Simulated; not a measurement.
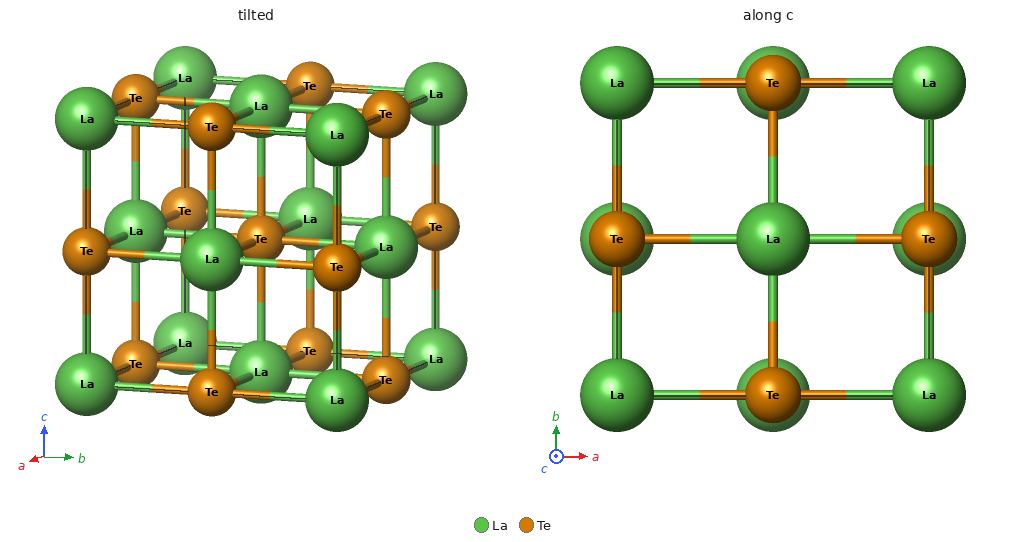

Ball-and-stick representation of a periodic structure, projected slightly off an axis and along the c axis. The edges of the conventional unit cell are marked. Cell: a = 6.40 Å, b = 6.40 Å, c = 6.40 Å, α = 90.00°, β = 90.00°, γ = 90.00°.

About the cell: it is a structure as deposited in the Crystallography Open Database, scaled to 98.7 % of the listed volume, and it is unrelaxed. A calculation with the program used it as input.

Question: Summary of the structure:

Answer: The material is LaTe. It belongs to space group Fm-3m (No. 225) and has a face-centred cubic lattice. The structure type is rock salt (NaCl type). Cell content 4 La, 4 Te; Z = 4. La is coordinated by six Te in an octahedral arrangement at about 3.2 Å. Around each Te lie six La in an octahedral arrangement at about 3.2 Å. The bonds build a three-dimensional framework.

Results below were computed with an electronic-structure code, DFT, PAW plane waves, PBE, spin-orbit; the settings were 420 eV cutoff, k-points about 0.19 Å⁻¹ apart, Gaussian smearing of 0.056 eV, no moments seeded, so the run stays non-magnetic, spinor wavefunctions.

Question: Does it come out as a metal, or with a gap?

Answer: No gap: in this calculation bands cross the Fermi level.

Question: How are the electrons shared out in a Bader analysis?

Answer: La +1.39 e; Te -1.39 e.

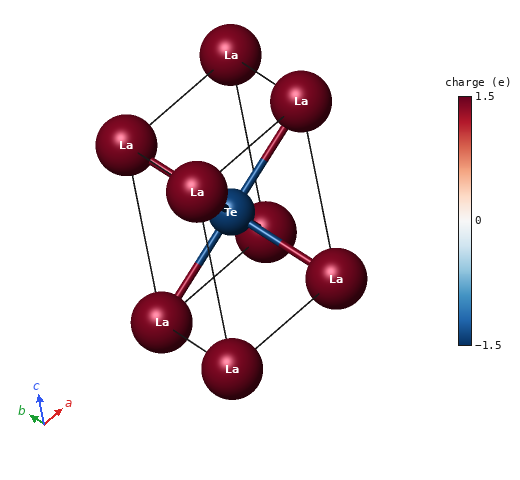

The atoms coloured by those charges. The run's cell of 2 atoms is drawn, so axes and origin can differ from the first picture.

Question: Is the structure in equilibrium?

Answer: No. All forces vanish to within 0.01 eV/Å. The pressure is 2.4 GPa, so the cell would expand.

Timing: the run behind this (2 atoms in its input) needed 17 s on 2 threads (processor not recorded). The command was `dft run input.yaml --threads 2 --pin off --max-ram 5120MiB --backend cpu --events-out ev --progress --plain --runs-dir out`. The program was a development build.
